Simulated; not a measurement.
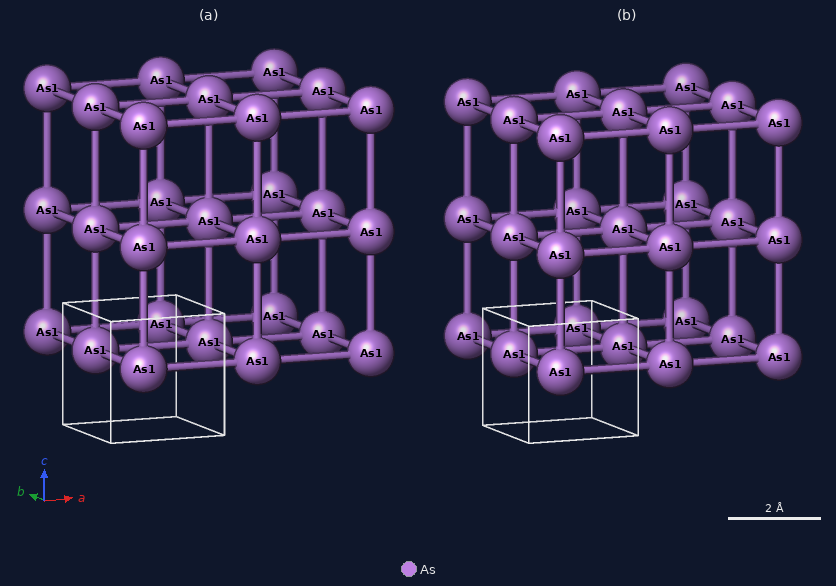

Left: a symmetric starting cell of As. Right: the same structure after one change, at the same scale. The picture is a ball-and-stick view of the cell of the calculation, repeated 3 × 3 × 3 with one cell outlined, seen slightly off an axis.

These are results of DFT r2SCAN, scalar-relativistic, plane waves, PAW, not measurements. Set-up: plane-wave cutoff 500 eV; k-point mesh 16 × 16 × 16; occupations gaussian; smearing width 0.1 eV; no spin polarisation.

Which change leads from the left to the right?

Answer. All lengths are scaled by −3.8 % (volume −11.0 %), the atoms keeping their fractional coordinates. No relaxation follows. The starting cell wasn't computed here and needn't be at equilibrium, so the pressure needn't be due to the change alone.

How do the computed properties respond?

Answer. The pressure is 13.3 GPa (not all of it need come from the change, since the unchanged cell can be under pressure at this level too). All forces vanish by symmetry. Some distances before and after: As–As 2.704 → 2.600 Å. The space group stays Pm-3m (No. 221).

Run time: the r2SCAN single point behind this took 6.7 s (wall time) on one thread (processor not recorded). The program was a development build.
